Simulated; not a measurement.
## Run report: KCdF$_{3}$, field-gradient calculation (part 2 of 2)

Continued. System: KCdF$_{3}$ (20 atoms in the cell). Method: DFT, PBE, plane waves, PAW, no spin polarisation; cutoff 420 eV, 4×3×4 k-mesh, Fermi–Dirac smearing of 0.02 eV. The structure derives from a Materials Project entry.

Geometry of the input (Å; fractional positions):
```
6.1811  0.0000  0.0000
0.0000  8.6414  0.0000
0.0000  0.0000  6.0821
K  0.0435  0.2500  0.9900
K  0.5435  0.2500  0.5100
K  0.4565  0.7500  0.4900
K  0.9565  0.7500  0.0100
Cd 0.0000  0.0000  0.5000
Cd 0.5000  0.5000  0.0000
Cd 0.5000  0.0000  0.0000
Cd 0.0000  0.5000  0.5000
F  0.2929  0.4572  0.7054
F  0.7929  0.0428  0.7946
F  0.2071  0.5428  0.2054
F  0.7071  0.9572  0.2946
F  0.7071  0.5428  0.2946
F  0.2071  0.9572  0.2054
F  0.7929  0.4572  0.7946
F  0.2929  0.0428  0.7054
F  0.4732  0.2500  0.0816
F  0.9732  0.2500  0.4184
F  0.0268  0.7500  0.5816
F  0.5268  0.7500  0.9184
```

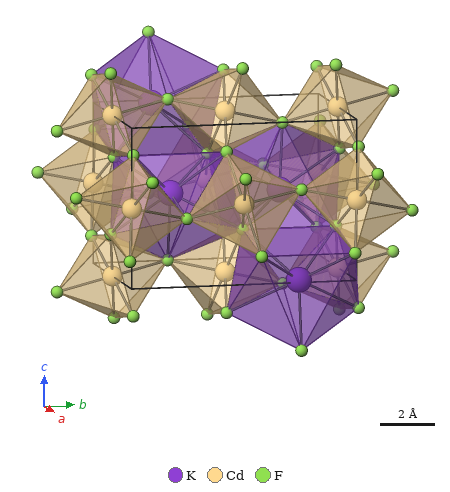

*The structure (polyhedral view of the cell of the calculation, seen slightly off an axis; polyhedra are completed across the faces of the cell).*

**Output, continued**
```
--- PAW observables at the nuclei: V_zz in 10²¹ V/m², potentials from the cell's mean, atoms counted from 1 ---
  atom   1  K  V_zz =    -1.100735   η = 0.4256   by run symmetry: allowed   C_q = -1.6049 MHz
            electrostatic potential = -2066.163278 V   contact ρ = 34766.567772 e/Å³
  atom   2  K  V_zz =    -1.100735   η = 0.4256   by run symmetry: allowed   C_q = -1.6049 MHz
            electrostatic potential = -2066.163278 V   contact ρ = 34766.567772 e/Å³
  atom   3  K  V_zz =    -1.100735   η = 0.4256   by run symmetry: allowed   C_q = -1.6049 MHz
            electrostatic potential = -2066.163278 V   contact ρ = 34766.567772 e/Å³
  atom   4  K  V_zz =    -1.100735   η = 0.4256   by run symmetry: allowed   C_q = -1.6049 MHz
            electrostatic potential = -2066.163278 V   contact ρ = 34766.567772 e/Å³
  atom   5  Cd V_zz =    +0.682047   η = 0.9103   by run symmetry: allowed
            electrostatic potential = -7703.348486 V   contact ρ = 1035836.903643 e/Å³
  atom   6  Cd V_zz =    +0.682047   η = 0.9103   by run symmetry: allowed
            electrostatic potential = -7703.348486 V   contact ρ = 1035836.903643 e/Å³
  atom   7  Cd V_zz =    +0.682047   η = 0.9103   by run symmetry: allowed
            electrostatic potential = -7703.348486 V   contact ρ = 1035836.903643 e/Å³
  atom   8  Cd V_zz =    +0.682047   η = 0.9103   by run symmetry: allowed
            electrostatic potential = -7703.348486 V   contact ρ = 1035836.903643 e/Å³
  atom   9  F  V_zz =    +8.317929   η = 0.0386   by run symmetry: allowed
            electrostatic potential = -737.625494 V   contact ρ = 3127.511798 e/Å³
  atom  10  F  V_zz =    +8.317929   η = 0.0386   by run symmetry: allowed
            electrostatic potential = -737.625494 V   contact ρ = 3127.511798 e/Å³
  atom  11  F  V_zz =    +8.317929   η = 0.0386   by run symmetry: allowed
            electrostatic potential = -737.625494 V   contact ρ = 3127.511798 e/Å³
  atom  12  F  V_zz =    +8.317929   η = 0.0386   by run symmetry: allowed
            electrostatic potential = -737.625494 V   contact ρ = 3127.511798 e/Å³
  atom  13  F  V_zz =    +8.317929   η = 0.0386   by run symmetry: allowed
            electrostatic potential = -737.625494 V   contact ρ = 3127.511798 e/Å³
  atom  14  F  V_zz =    +8.317929   η = 0.0386   by run symmetry: allowed
            electrostatic potential = -737.625494 V   contact ρ = 3127.511798 e/Å³
  atom  15  F  V_zz =    +8.317929   η = 0.0386   by run symmetry: allowed
            electrostatic potential = -737.625494 V   contact ρ = 3127.511798 e/Å³
  atom  16  F  V_zz =    +8.317929   η = 0.0386   by run symmetry: allowed
            electrostatic potential = -737.625494 V   contact ρ = 3127.511798 e/Å³
  atom  17  F  V_zz =    +8.455184   η = 0.1034   by run symmetry: allowed
            electrostatic potential = -737.595364 V   contact ρ = 3127.485006 e/Å³
  atom  18  F  V_zz =    +8.455184   η = 0.1034   by run symmetry: allowed
            electrostatic potential = -737.595364 V   contact ρ = 3127.485006 e/Å³
  atom  19  F  V_zz =    +8.455184   η = 0.1034   by run symmetry: allowed
            electrostatic potential = -737.595364 V   contact ρ = 3127.485006 e/Å³
  atom  20  F  V_zz =    +8.455184   η = 0.1034   by run symmetry: allowed
            electrostatic potential = -737.595364 V   contact ρ = 3127.485006 e/Å³
--- Band table (eV; the first three rows and the last of 18) ---
  k-point 0: bands = ["-94.9160", "-94.9160", "-94.9160", "-94.9160", "-56.0319", "-56.0319", "-56.0318", "-56.0318", "-56.0292", "-56.0291", "-56.0290", "-56.0289", "-56.0268", "-56.0267", "-56.0266", "-56.0266", "-22.7269", "-22.7180", "-22.7080", "-22.7024", "-16.6337", "-16.5486", "-16.5069", "-16.4405", "-16.4370", "-16.4085", "-16.3787", "-16.3716", "-16.3706", "-16.3664", "-16.3585", "-16.3575", "-6.3056", "-6.3007", "-6.2945", "-6.2838", "-6.2477", "-6.2207", "-6.2207", "-6.2193", "-6.2127", "-6.2088", "-6.2028", "-6.1783", "-2.1651", "-2.1364", "-2.1281", "-1.9835", "-1.6248", "-1.3817", "-1.3257", "-1.3087", "-1.3001", "-1.1535", "-1.1438", "-1.1421", "-1.1312", "-0.9788", "-0.9605", "-0.9566", "-0.9458", "-0.6523", "-0.6493", "-0.6463", "-0.5371", "0.9477", "0.9753", "0.9843", "1.0559", "1.0736", "1.1575", "1.2652", "1.8384", "1.8827", "2.0075", "2.1812", "2.2063", "2.2896", "2.4213", "2.4304", "2.4380", "2.4447", "2.4528", "2.4649", "2.4735", "2.5039", "2.5287", "2.5723", "2.5938", "2.5957", "2.6351", "2.6708", "2.6742", "2.7408", "2.7651", "2.7862", "3.1143", "3.9119", "3.9227", "3.9243", "7.3454", "9.6632", "10.9903", "11.5671", "12.2498", "12.2622", "12.4044", "12.5092", "12.9206", "12.9847", "13.3678", "13.3970", "13.9759", "14.0004", "14.0758", "14.6277", "14.7480", "14.7958", "14.8198", "14.9842"]
  k-point 1: bands = ["-94.9160", "-94.9160", "-94.9160", "-94.9160", "-56.0319", "-56.0319", "-56.0318", "-56.0318", "-56.0292", "-56.0291", "-56.0289", "-56.0289", "-56.0268", "-56.0267", "-56.0267", "-56.0266", "-22.7240", "-22.7157", "-22.7104", "-22.7045", "-16.6194", "-16.5330", "-16.5232", "-16.4397", "-16.4390", "-16.4007", "-16.3980", "-16.3800", "-16.3707", "-16.3665", "-16.3582", "-16.3569", "-6.2959", "-6.2911", "-6.2814", "-6.2649", "-6.2421", "-6.2409", "-6.2284", "-6.2152", "-6.2111", "-6.2008", "-6.1966", "-6.1793", "-2.1260", "-1.9997", "-1.9945", "-1.9865", "-1.4996", "-1.3222", "-1.3169", "-1.2764", "-1.2660", "-1.1935", "-1.1601", "-1.1332", "-1.1149", "-1.0174", "-1.0170", "-1.0147", "-1.0021", "-0.9906", "-0.9813", "-0.7995", "-0.4085", "0.6197", "0.9499", "0.9709", "1.0178", "1.1869", "1.4421", "1.5843", "1.9412", "1.9799", "2.0901", "2.1599", "2.1963", "2.2681", "2.3686", "2.3806", "2.4045", "2.4212", "2.4543", "2.4747", "2.5034", "2.5407", "2.5508", "2.5949", "2.6001", "2.6357", "2.6429", "2.6468", "2.7168", "2.7439", "2.7685", "2.7985", "3.2107", "3.6485", "3.6523", "3.8181", "7.8283", "9.9119", "10.3078", "11.4926", "11.8159", "12.3273", "12.5771", "12.8539", "13.2044", "13.3552", "13.3614", "13.4410", "13.8565", "14.2741", "14.2927", "14.3725", "14.5168", "14.7859", "14.8344", "14.8950"]
  k-point 2: bands = ["-94.9160", "-94.9160", "-94.9160", "-94.9160", "-56.0319", "-56.0319", "-56.0318", "-56.0318", "-56.0292", "-56.0292", "-56.0289", "-56.0289", "-56.0267", "-56.0267", "-56.0267", "-56.0267", "-22.7172", "-22.7172", "-22.7097", "-22.7097", "-16.5810", "-16.5810", "-16.4613", "-16.4613", "-16.4405", "-16.4405", "-16.3874", "-16.3874", "-16.3684", "-16.3684", "-16.3574", "-16.3574", "-6.2716", "-6.2716", "-6.2712", "-6.2712", "-6.2472", "-6.2472", "-6.2220", "-6.2220", "-6.2044", "-6.2044", "-6.1835", "-6.1835", "-2.0513", "-2.0513", "-1.5929", "-1.5929", "-1.5862", "-1.5862", "-1.2907", "-1.2907", "-1.2306", "-1.2306", "-1.1813", "-1.1813", "-1.1428", "-1.1428", "-1.1182", "-1.1182", "-1.0598", "-1.0598", "-1.0439", "-1.0439", "-0.0058", "-0.0058", "0.9595", "0.9595", "1.1007", "1.1007", "1.8567", "1.8567", "2.0527", "2.0527", "2.1740", "2.1740", "2.1816", "2.1816", "2.3098", "2.3098", "2.3522", "2.3522", "2.4532", "2.4532", "2.5854", "2.5854", "2.6005", "2.6005", "2.6169", "2.6169", "2.6380", "2.6380", "2.7770", "2.7770", "3.0617", "3.0617", "3.0892", "3.0892", "3.5253", "3.5253", "8.9898", "8.9898", "10.5851", "10.5851", "12.2343", "12.2343", "13.0951", "13.0951", "13.3098", "13.3098", "13.4692", "13.4692", "14.2213", "14.2213", "14.2240", "14.2240", "14.4002", "14.4002", "14.8887", "14.8887"]
  k-point 17: bands = ["-94.9160", "-94.9160", "-94.9160", "-94.9160", "-56.0319", "-56.0319", "-56.0319", "-56.0319", "-56.0291", "-56.0291", "-56.0290", "-56.0290", "-56.0267", "-56.0267", "-56.0267", "-56.0267", "-22.7149", "-22.7149", "-22.7115", "-22.7115", "-16.5633", "-16.5633", "-16.5021", "-16.5021", "-16.3986", "-16.3986", "-16.3832", "-16.3832", "-16.3765", "-16.3765", "-16.3763", "-16.3763", "-6.2545", "-6.2545", "-6.2483", "-6.2483", "-6.2362", "-6.2362", "-6.2251", "-6.2251", "-6.2053", "-6.2053", "-6.1964", "-6.1964", "-2.0535", "-2.0535", "-1.9567", "-1.9567", "-1.5152", "-1.5152", "-1.3296", "-1.3296", "-1.1969", "-1.1969", "-1.1497", "-1.1497", "-1.1308", "-1.1308", "-1.0958", "-1.0958", "-1.0063", "-1.0063", "-0.9983", "-0.9983", "0.9702", "0.9702", "0.9921", "0.9921", "1.1554", "1.1554", "1.2622", "1.2622", "1.9251", "1.9251", "2.0374", "2.0374", "2.0985", "2.0985", "2.1011", "2.1011", "2.3589", "2.3589", "2.4004", "2.4004", "2.4955", "2.4955", "2.5149", "2.5149", "2.6723", "2.6723", "2.6778", "2.6778", "2.7450", "2.7450", "2.8198", "2.8198", "3.2325", "3.2325", "3.6778", "3.6778", "9.8684", "9.8684", "10.4904", "10.4904", "11.7781", "11.7781", "12.3825", "12.3825", "13.4874", "13.4874", "13.9973", "13.9973", "14.1141", "14.1141", "14.3840", "14.3840", "14.6249", "14.6249", "14.7268", "14.7268"]
--- Löwdin populations: 20 sites ---
  site symbol       q [e]
     0      K      8.1930
     1      K      8.1930
     2      K      8.1930
     3      K      8.1930
     4     Cd     18.4325
     5     Cd     18.4325
     6     Cd     18.4325
     7     Cd     18.4325
     8      F      7.7240
     9      F      7.7240
    10      F      7.7240
    11      F      7.7240
    12      F      7.7240
    13      F      7.7240
    14      F      7.7240
    15      F      7.7240
    16      F      7.7239
    17      F      7.7239
    18      F      7.7239
    19      F      7.7239
  spilling = 0.004051 (of n_electrons = 200.000000)
```

**File populations.tsv**
```
# site	symbol	l	j	q
# orbitals = lowdin
# n_electrons = 200.000000
# spilling = 0.004051
0	K	0_3S	-	1.991144
0	K	0_4S	-	0.212817
0	K	1_3P	-	5.988989
1	K	0_3S	-	1.991144
1	K	0_4S	-	0.212817
1	K	1_3P	-	5.988989
2	K	0_3S	-	1.991144
2	K	0_4S	-	0.212817
2	K	1_3P	-	5.988989
3	K	0_3S	-	1.991144
3	K	0_4S	-	0.212817
3	K	1_3P	-	5.988989
4	Cd	0_4S	-	1.994104
4	Cd	0_5S	-	0.452121
4	Cd	1_4P	-	5.997635
4	Cd	2_4D	-	9.988680
5	Cd	0_4S	-	1.994104
5	Cd	0_5S	-	0.452121
5	Cd	1_4P	-	5.997635
5	Cd	2_4D	-	9.988680
6	Cd	0_4S	-	1.994104
6	Cd	0_5S	-	0.452121
6	Cd	1_4P	-	5.997635
6	Cd	2_4D	-	9.988680
7	Cd	0_4S	-	1.994104
7	Cd	0_5S	-	0.452121
7	Cd	1_4P	-	5.997635
7	Cd	2_4D	-	9.988680
8	F	0_2S	-	1.944922
8	F	1_2P	-	5.779112
9	F	0_2S	-	1.944922
9	F	1_2P	-	5.779112
10	F	0_2S	-	1.944922
10	F	1_2P	-	5.779112
11	F	0_2S	-	1.944922
11	F	1_2P	-	5.779112
12	F	0_2S	-	1.944922
12	F	1_2P	-	5.779112
13	F	0_2S	-	1.944922
13	F	1_2P	-	5.779112
14	F	0_2S	-	1.944922
14	F	1_2P	-	5.779112
15	F	0_2S	-	1.944922
15	F	1_2P	-	5.779112
16	F	0_2S	-	1.944393
16	F	1_2P	-	5.779478
17	F	0_2S	-	1.944393
17	F	1_2P	-	5.779478
18	F	0_2S	-	1.944393
18	F	1_2P	-	5.779478
19	F	0_2S	-	1.944393
19	F	1_2P	-	5.779478
```

The run behind this (20 atoms in its input) took 38 s of wall time on one thread of Intel Xeon Platinum 8488C (Sapphire Rapids). The command was `dft run input.yaml --threads 1 --pin off --max-ram 2560MiB --backend cpu --events-out ev --progress --plain --runs-dir out`. The host was shared with other jobs. The program was a development build.
